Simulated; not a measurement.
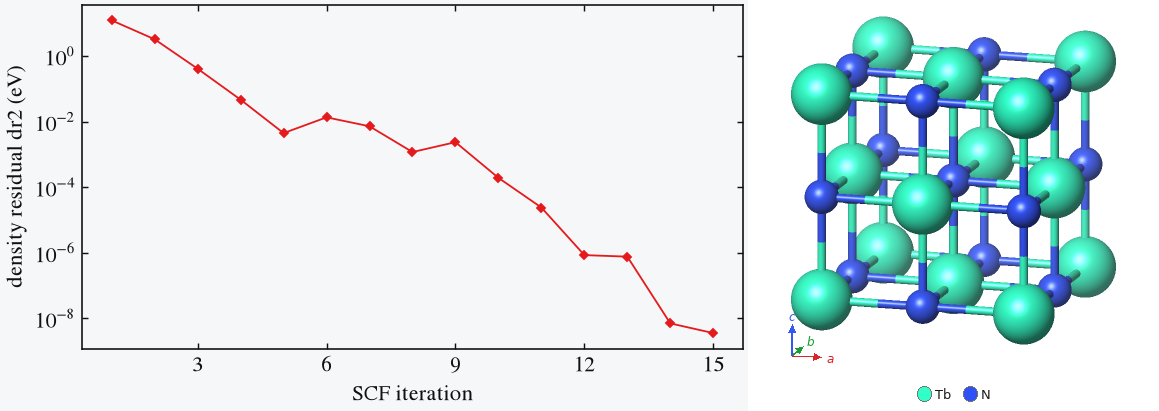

Beside the plot: the structure in its conventional cell.

Convergence history. SCF iterations of a calculation: density residual dr2. TbN (Fm-3m, 2 atoms in the cell; volume scaled by 1.02); DFT, PBE, PAW with the program's default frozen-core files, scalar-relativistic; cutoff 420 eV, 14×14×14 k-mesh, Fermi–Dirac smearing of 0.05 eV, collinear spins. dr2 is the charge part; the magnetisation has a residual of its own.

Converged, in 15 iterations. The residual falls unevenly and jumps up by a factor of two or more twice on the way down. The state reached needn't be the lowest one. The residual starts near 10 and ends near 4 × 10⁻⁹ eV.

Timing: the run behind this (2 atoms in its input) needed 28 s of wall time on one thread (processor not recorded). The program was a development build.
